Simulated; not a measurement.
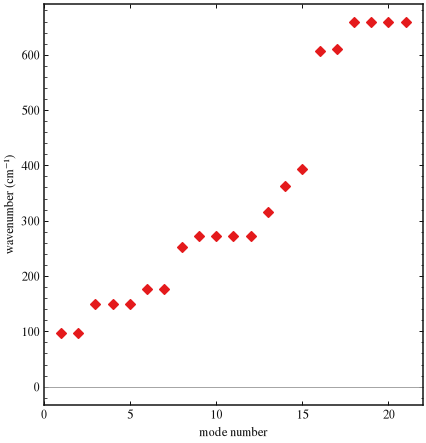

Plotted: zone-centre optical phonon frequencies (the three acoustic modes are left out).

How it was computed, with an electronic-structure code: harmonic phonon frequencies at the zone centre with atoms at rest in the given cell, without the long-range term of polar modes, the three translations left out, imaginary frequencies are negative; plane waves with PAW datasets, Γ-centred k mesh. Level: PBEsol, no spin polarisation.

Question: For which of these solids was it computed?
A. Ti₂AlC, P6_3/mmc (No. 194), 13.6 Å³/atom
B. Au, P6_3/mmc (No. 194), 17.0 Å³/atom
C. AlGaAs₂, R3m (No. 160), 22.8 Å³/atom

Answer: A, Ti₂AlC: modes from 97.2 to 659.5 cm⁻¹. The others give: AlGaAs₂, modes from 63.6 to 357.5 cm⁻¹; Au, modes from 40.0 to 146.4 cm⁻¹.

For AlGaAs₂, limits of the calculation: response not fully shown to be converged on the k mesh.

For Au, limits of the calculation: metal sensitive to the k mesh.

For Ti₂AlC, limits of the calculation: metal sensitive to the k mesh.

Run times: of two of the runs behind this (PBEsol phonon), the shorter took 84 s of wall time and the longer 1.9 min, on 1 to 2 threads of AMD EPYC 7R13 (Zen 3) or AMD EPYC 9R45 (Zen 5). The hosts were shared with other jobs. The program was a development build.
